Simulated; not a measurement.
System: BaTiO₃, space group Amm2 (No. 38).

The given structure:
```yaml
crystal:
  lattice:
    - [3.99514, 0.00000, 0.00000]
    - [0.00000, 2.84248, 2.84801]
    - [0.00000, -2.84248, 2.84801]
  atoms:
    - { symbol: Ba, position: [0.00000, 0.00441, 0.00441] }
    - { symbol: Ti, position: [0.50000, 0.51358, 0.51358] }
    - { symbol: O, position: [0.00000, 0.49471, 0.49471] }
    - { symbol: O, position: [0.50000, 0.49543, 0.98809] }
    - { symbol: O, position: [0.50000, 0.98809, 0.49543] }
```

Method: homogeneous strain of a crystal along one Voigt pattern with engineering shear, fractional coordinates fixed, by plane-wave density functional theory with PAW datasets, free energies less that of the undisturbed cell; scalar-relativistic. Level: r2SCAN+U, no spin polarisation.

wave cutoff 500 eV; k mesh 6×6×6; occupations Gaussian; smearing width 0.05 eV; k shift (0, 0, 0) (mesh steps); start relaxed; strain pattern (1, 1, 0, 0, 0, 0) (xx yy zz yz xz xy with engineering shear).

Describe the result: the energy change and tensile stress summed over the strain pattern against strain. The strain takes the values −0.020, −0.010, 0.000, 0.005, 0.015, 0.020.

The energy rises on both sides of the starting structure, which is therefore the lowest of these points. The energy change is 14.89 meV/atom at strain −0.020 and 13.33 meV/atom at 0.020; the lowest computed point is at strain 0.000 (0.00 meV/atom), and no other minimum shows. The tensile stress summed over the strain pattern rises from −19.4 GPa at strain −0.020 to 15.7 GPa at 0.020, and changes sign near 0.000.

| strain | energy change (meV/atom) | tensile stress summed over the strain pattern (GPa) |
| --- | --- | --- |
| −0.020 | 14.89 | −19.4 |
| −0.010 | 3.61 | −9.2 |
| 0.000 | 0.00 | 0.0 |
| 0.005 | 0.87 | 4.3 |
| 0.015 | 7.61 | 12.1 |
| 0.020 | 13.33 | 15.7 |

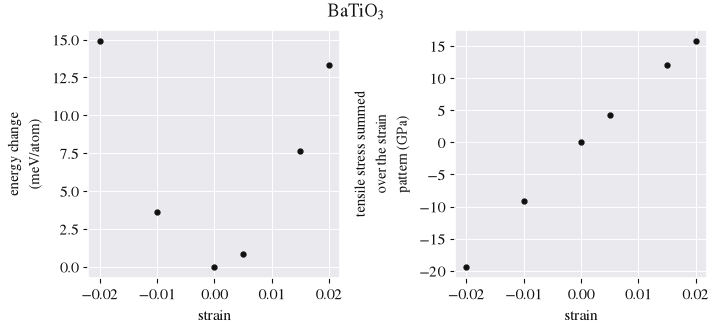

Time and hardware: 6 of the runs behind this (r2SCAN+U single point; inputs of 5 atoms) needed 51 to 63 s of wall time each (median 51 s), on one thread of Intel Xeon at 2.5 GHz (Skylake/Cascade Lake). Launch command: `dft run input.yaml --threads 1 --pin off --max-ram 2560MiB --backend cpu --events-out ev --progress --plain --runs-dir out`. The hosts were shared, and the program was a development build.
